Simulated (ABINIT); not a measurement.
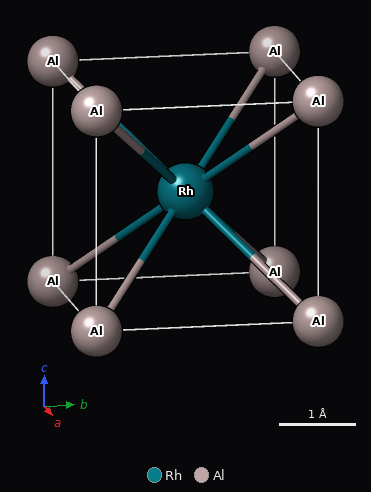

**Figure 1.** The input geometry (ball-and-stick view of the cell of the calculation, seen slightly off an axis). Near neighbours in the crystal (not all of them lie inside the picture): Rh has 8 Al at 2.58 Å; Al has 8 Rh at 2.58 Å.

## AlRh: optical-spectrum calculation (part 1 of 2)

- system: AlRh (Pm-3m, 2 atoms in the cell)
- method: Kohn-Sham DFT of a periodic cell, LDA, PseudoDojo NC SR LDA v0.4.1 standard, no spin polarisation (ABINIT 10.8.3)

The structure derives from a Materials Project entry.

### Output
```
.Version 10.8.3 of ABINIT
 DATASET    1 : space group Pm -3 m (#221); Bravais cP (primitive cubic)
================================================================================
 Values of the parameters that define the memory need for DATASET  1.
     intxc =       0    ionmov =       0      iscf =       7    lmnmax =       6
     lnmax =       6     mgfft =      36  mpssoang =       3    mqgrid =    3001
     natom =       2  nloc_mem =       1    nspden =       1   nspinor =       1
    nsppol =       1      nsym =      48    n1xccc =    2501    ntypat =       2
    occopt =       6   xclevel =       1
       mpw =        2190          nfft =       46656          nkpt =         120
================================================================================
================================================================================

 DATASET    2 : space group Pm -3 m (#221); Bravais cP (primitive cubic)
================================================================================
 Values of the parameters that define the memory need for DATASET  2.
     intxc =       0    ionmov =       0      iscf =      -3    lmnmax =       6
     lnmax =       6     mgfft =      36  mpssoang =       3    mqgrid =    3001
     natom =       2  nloc_mem =       1    nspden =       1   nspinor =       1
    nsppol =       1      nsym =      48    n1xccc =    2501    ntypat =       2
    occopt =       6   xclevel =       1
       mpw =        2190          nfft =       46656          nkpt =         120
================================================================================
================================================================================

 DATASET    3 : space group Pm -3 m (#221); Bravais cP (primitive cubic)
================================================================================
 Values of the parameters that define the memory need for DATASET  3.
     intxc =       0    ionmov =       0      iscf =       7    lmnmax =       6
     lnmax =       6     mgfft =      36  mpssoang =       3    mqgrid =    3001
     natom =       2  nloc_mem =       1    nspden =       1   nspinor =       1
    nsppol =       1      nsym =      48    n1xccc =    2501    ntypat =       2
    occopt =       6   xclevel =       1
       mpw =        2190          nfft =       46656          nkpt =         120
================================================================================
================================================================================

--------------------------------------------------------------------------------
------------- Echo of variables that govern the present computation ------------
--------------------------------------------------------------------------------
 -outvars: echo values of preprocessed input variables --------
            acell      1.0000000000E+00  1.0000000000E+00  1.0000000000E+00 Bohr
              amu      1.02905500E+02  2.69815390E+01
             ecut      4.00000000E+01 Hartree
           getden1          0
           getden2          1
           getden3          0
           getwfk1          0
           getwfk2          0
           getwfk3          2
             iscf1          7
             iscf2         -3
             iscf3          7
              ixc           7
           jdtset        1    2    3
                       outvar_i_n : Printing only first  50 k-points.
         kptrlatt       16    0    0      0   16    0      0    0   16
          kptrlen      9.00211848E+01
            natom           2
            nband1         14
            nband2         20
            nband3         16
           nbdbuf1          0
           nbdbuf2          4
           nbdbuf3          0
           ndtset           3
            ngfft          36      36      36
             nkpt         120
            nstep1         80
            nstep2        120
            nstep3         80
             nsym          48
           ntypat           2
                       prtocc : prtvol=0, do not print more k-points.
                       prtocc : prtvol=0, do not print more k-points.
                       prtocc : prtvol=0, do not print more k-points.
           occopt           6
        optdriver1          0
        optdriver2          0
        optdriver3          8
           prtden1          1
           prtden2          0
           prtden3          1
        prtebands           0
           prteig           0
           prtevk1          0
           prtevk2          0
           prtevk3          1
            prtwf1          0
            prtwf2          1
            prtwf3          1
            rprim      5.6263240530E+00  0.0000000000E+00  0.0000000000E+00
                       0.0000000000E+00  5.6263240530E+00  0.0000000000E+00
                       0.0000000000E+00  0.0000000000E+00  5.6263240530E+00
           shiftk      5.00000000E-01  5.00000000E-01  5.00000000E-01
          spgroup         221
           tolvrs1     1.00000000E-12
           tolvrs2     0.00000000E+00
           tolvrs3     0.00000000E+00
           tolwfr1     0.00000000E+00
           tolwfr2     1.00000000E-12
           tolwfr3     0.00000000E+00
           tsmear      7.34986000E-03 Hartree
            typat      1  2
         wfk_task1          0
         wfk_task2          0
         wfk_task3          7
                       outvars : Printing only first  50 k-points.
           xangst      1.4886612340E+00  1.4886612340E+00  1.4886612340E+00
                       0.0000000000E+00  0.0000000000E+00  0.0000000000E+00
            xcart      2.8131620265E+00  2.8131620265E+00  2.8131620265E+00
                       0.0000000000E+00  0.0000000000E+00  0.0000000000E+00
             xred      5.0000000000E-01  5.0000000000E-01  5.0000000000E-01
                       0.0000000000E+00  0.0000000000E+00  0.0000000000E+00
            znucl       45.00000   13.00000

================================================================================

 chkinp: Checking input parameters for consistency, jdtset=   1.

 chkinp: Checking input parameters for consistency, jdtset=   2.

 chkinp: Checking input parameters for consistency, jdtset=   3.

================================================================================
== DATASET  1 ==================================================================

--- !DatasetInfo
iteration_state: {dtset: 1, }
dimensions: {natom: 2, nkpt: 120, mband: 14, nsppol: 1, nspinor: 1, nspden: 1, mpw: 2190, }
cutoff_energies: {ecut:  40.0, pawecutdg:  -1.0, }
electrons: {nelect:   2.00000000E+01, charge:   0.00000000E+00, occopt:   6.00000000E+00, tsmear:   7.34986000E-03, }
meta: {optdriver: 0, ionmov: 0, optcell: 0, iscf: 7, paral_kgb: 0, }
...

 Exchange-correlation functional for the present dataset will be:
  LDA: Perdew-Wang 92 LSD fit to Ceperley-Alder data - ixc=7
  J.P.Perdew and Y.Wang, PRB 45, 13244 (1992)

 Real(R)+Recip(G) space primitive vectors, cartesian coordinates (Bohr,Bohr^-1):
 R(1)=  5.6263241  0.0000000  0.0000000  G(1)=  0.1777359  0.0000000  0.0000000
 R(2)=  0.0000000  5.6263241  0.0000000  G(2)=  0.0000000  0.1777359  0.0000000
 R(3)=  0.0000000  0.0000000  5.6263241  G(3)=  0.0000000  0.0000000  0.1777359
 Unit cell volume ucvol=  1.7810423E+02 bohr^3
 Angles (23,13,12)=  9.00000000E+01  9.00000000E+01  9.00000000E+01 degrees

 getcut: wavevector=  0.0000  0.0000  0.0000  ngfft=  36  36  36
         ecut(hartree)=     40.000   => boxcut(ratio)=   2.24741

 getcut : COMMENT -
  Note that boxcut > 2.2 ; recall that boxcut=Gcut(box)/Gcut(sphere) = 2
  is sufficient for exact treatment of convolution.
  Such a large boxcut is a waste : you could raise ecut
  e.g. ecut=   50.508594 Hartrees makes boxcut=2

--- Pseudopotential description ------------------------------------------------
- pspini: atom type   1  psp file is ./Rh.upf
  45.00000  17.00000  180309                  znucl, zion, pspdat
12 -1012 2 -1 1530                            pspcod,pspxc,lmax,lloc,mmax
     nproj     2     2     2

- pspini: atom type   2  psp file is ./Al.upf
  13.00000   3.00000  180309                  znucl, zion, pspdat
12 -1012 2 -1 1854                            pspcod,pspxc,lmax,lloc,mmax
     nproj     2     2     2

   4.43350986E+02                                ecore*ucvol(ha*bohr**3)
--------------------------------------------------------------------------------

================================================================================

--- !BeginCycle
iteration_state: {dtset: 1, }
solver: {iscf: 7, nstep: 80, nline: 4, wfoptalg: 0, }
tolerances: {tolvrs: 1.00E-12, }
...

     iter   Etot(hartree)      deltaE(h)  residm     vres2
 ETOT  1  -119.54342930297    -1.195E+02 2.957E-01 3.646E+02
 ETOT  2  -119.43543409496     1.080E-01 6.698E-02 1.587E+03
 ETOT  3  -119.76374730302    -3.283E-01 2.583E-02 1.853E+01
 ETOT  4  -119.76696987469    -3.223E-03 4.513E-03 6.372E-01
 ETOT  5  -119.76707454425    -1.047E-04 2.341E-03 8.932E-02
 ETOT  6  -119.76708974582    -1.520E-05 2.600E-03 7.695E-04
 ETOT  7  -119.76708991275    -1.669E-07 5.708E-04 1.270E-07
 ETOT  8  -119.76708991278    -3.641E-11 1.474E-03 9.320E-08
 ETOT  9  -119.76708991280    -1.477E-11 2.272E-04 7.765E-09
 ETOT 10  -119.76708991280    -1.435E-12 7.540E-04 1.003E-13

 At SCF step   10       vres2   =  1.00E-13 < tolvrs=  1.00E-12 =>converged.

 Cartesian components of stress tensor (hartree/bohr^3)
  sigma(1 1)=  2.40870184E-04  sigma(3 2)=  0.00000000E+00
  sigma(2 2)=  2.40870184E-04  sigma(3 1)=  0.00000000E+00
  sigma(3 3)=  2.40870184E-04  sigma(2 1)=  0.00000000E+00

--- !ResultsGS
iteration_state: {dtset: 1, }
comment   : Summary of ground state results
lattice_vectors:
- [  5.6263241,   0.0000000,   0.0000000, ]
- [  0.0000000,   5.6263241,   0.0000000, ]
- [  0.0000000,   0.0000000,   5.6263241, ]
lattice_lengths: [   5.62632,    5.62632,    5.62632, ]
lattice_angles: [ 90.000,  90.000,  90.000, ] # degrees, (23, 13, 12)
lattice_volume:   1.7810423E+02
convergence: {deltae: -1.435E-12, res2:  1.003E-13, residm:  7.540E-04, diffor: null, }
etotal    :  -1.19767090E+02
entropy   :   0.00000000E+00
fermie    :   4.99968535E-01
cartesian_stress_tensor: # hartree/bohr^3
- [  2.40870184E-04,   0.00000000E+00,   0.00000000E+00, ]
- [  0.00000000E+00,   2.40870184E-04,   0.00000000E+00, ]
- [  0.00000000E+00,   0.00000000E+00,   2.40870184E-04, ]
pressure_GPa:  -7.0866E+00
xred      :
- [  5.0000E-01,   5.0000E-01,   5.0000E-01, Rh]
- [  0.0000E+00,   0.0000E+00,   0.0000E+00, Al]
cartesian_forces: # hartree/bohr
- [ -0.00000000E+00,  -0.00000000E+00,  -0.00000000E+00, ]
- [ -0.00000000E+00,  -0.00000000E+00,  -0.00000000E+00, ]
force_length_stats: {min:   0.00000000E+00, max:   0.00000000E+00, mean:   0.00000000E+00, }
...

 Integrated electronic density in atomic spheres:
 ------------------------------------------------
 Atom  Sphere_radius  Integrated_density
    1        2.00000         14.16202272
    2        2.00000          0.96763840
================================================================================

 ----iterations are completed or convergence reached----

 Mean square residual over all n,k,spin=   20.257E-07; max=  75.405E-05
 reduced coordinates (array xred) for    2 atoms
       0.500000000000      0.500000000000      0.500000000000
       0.000000000000      0.000000000000      0.000000000000
 rms dE/dt=  0.0000E+00; max dE/dt=  0.0000E+00; dE/dt below (all hartree)
    1       0.000000000000      0.000000000000      0.000000000000
    2       0.000000000000      0.000000000000      0.000000000000
```
